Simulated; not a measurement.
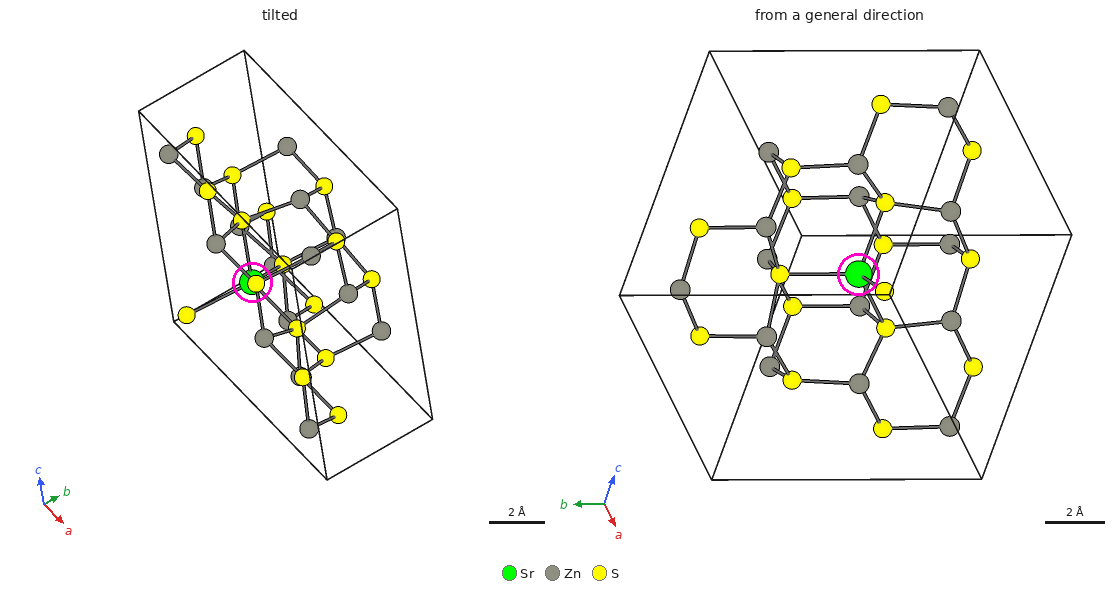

Ball-and-stick representation of a periodic structure, projected slightly off an axis and from a general direction. The lines enclose the supercell; boundary atoms appear with their images. The host is ZnS, in a cell of 32 sites, and the cell is neutral. A ring marks the defect's site.

### Where does the cell differ from the host, and how?

Strontium on a zinc site (a substitutional impurity). It is bonded to four S in a tetrahedral arrangement at about 2.7 Å.

The atoms were relaxed in the host's cell with DFT PBEsol, scalar-relativistic, plane waves, PAW.

The PBEsol relaxation behind this (32 atoms in its input) took 33 s on 8 threads of Arm Neoverse V2, with a peak memory of 1.4 GiB. The machine was shared, and the program was a development build.
